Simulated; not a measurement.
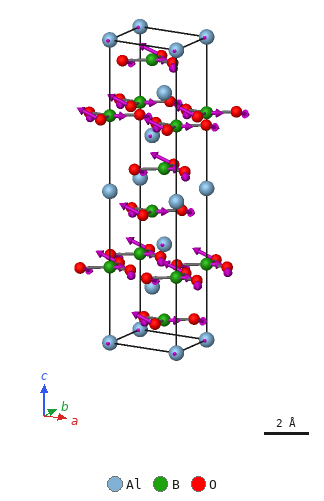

Lattice vibrations of crystalline AlBO3, space group R-3c (No. 167), at the zone centre. The optical levels lie at 303 (×2), 323 (×2), 342, 377 (×2), 420 (×2), 429, 443 (×2), 470, 480, 510, 662 (×2), 672, 691 (×2), 727, 907, 930, 1222 (×2), 1228 (×2) cm⁻¹. One mode is drawn. Displacements are drawn as purple arrows; their common scale and sign are arbitrary. The picture is a ball-and-stick view of the conventional cell (3 times the calculation's cell), seen slightly off an axis. Lengths and directions refer to the drawn axes. Only the shorter bonds are drawn.

Method: DFT PBE, scalar-relativistic, plane waves, PAW. (plane-wave cutoff 420 eV; k-point mesh 6 × 6 × 6; occupations gaussian; smearing width 0.05 eV; no spin polarisation)

Frequencies are those without the non-analytic (LO–TO) term.

To which level does it belong?

Answer. The level at 691 cm⁻¹. This is the E_u mode (doubly degenerate; one member of the set is drawn), optical level 13 of 18, counted from below, infrared-active by symmetry. The kinetic energy is shared as O 91 %, B 9 %.

Timing: the PBE phonon run behind this took 80 s (wall time) on 2 threads of Arm Neoverse V1, with a peak memory of 0.53 GiB. The command was `dft run input.yaml --threads 2 --pin off --max-ram 5120MiB --backend cpu --events-out ev --progress --plain --runs-dir out`. The host was shared, and the program was a development build.
